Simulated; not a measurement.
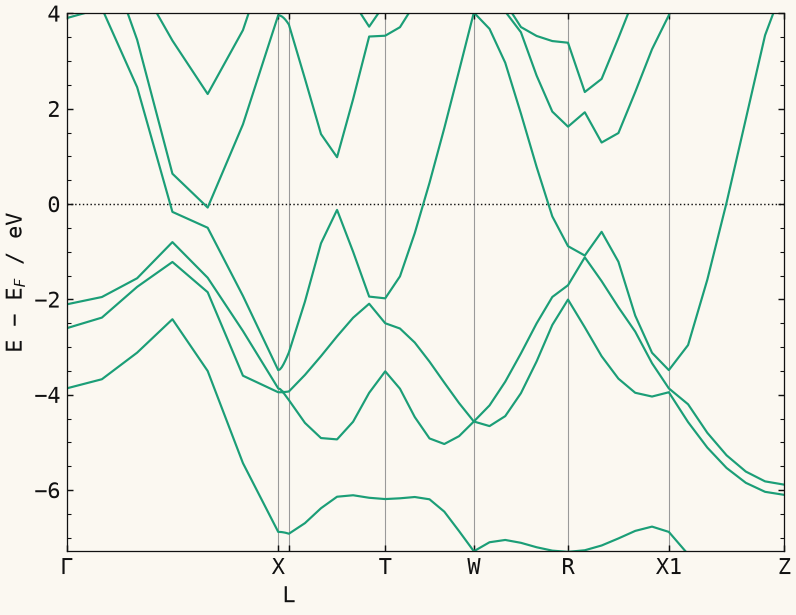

Band structure. Energies are counted from the Fermi level. The path runs straight from each named point to the next. The path has few k points, so lines between them are rough.

Which system does the plot belong to?
A. WP2, space group Cmc2_1 (No. 36), 6 atoms in the primitive cell (a = 5.80 Å, b = 5.80 Å, c = 4.97 Å, α = 90.00°, β = 90.00°, γ = 148.33°); r2SCAN
B. zincblende MgTe, space group F-43m (No. 216), 2 atoms in the primitive cell (cubic a = 6.464 Å); PBEsol+SOC
C. Ge, space group Imma, 2 atoms in the primitive cell (a = 3.91 Å, b = 3.91 Å, c = 3.91 Å, α = 100.77°, β = 94.74°, γ = 136.93°); r2SCAN

Answer. C. A metal: bands cross the Fermi level along this path. At T the nearest levels lie 1.98 eV below and 3.53 eV above the Fermi level.

r2SCAN, all-electron LAPW, no spin polarisation, no spin-orbit coupling, 11×11×11 k mesh, Fermi-Dirac smearing of 0.05 eV.

This isn't the form of Ge at room conditions, which is diamond. Bands are joined in order of energy, so crossings between the computed points show as kinks or gaps. In reduced coordinates of the cell that was run, X is (0.323, 0.323, −0.323), L is (0.295, 0.352, −0.295), T is (0, 0.5, 0), W is (0.25, 0.25, 0.25), R is (0.5, 0, 0), X1 is (0.677, −0.323, 0.323) and Z is (0.5, −0.5, 0.5).

Wall-clock times: PBEsol band structure with spin-orbit coupling (2 atoms), 32 s on 2 threads; r2SCAN band structure (2 runs, 2 to 6 atoms), 56 s to 3.5 min each on 1 to 4 threads. They ran on Arm Neoverse V1 or Intel Xeon at 2.5 GHz (Skylake/Cascade Lake). Each time covers all that its run computed. The hosts were shared, so the times are rough. The program was a development build.
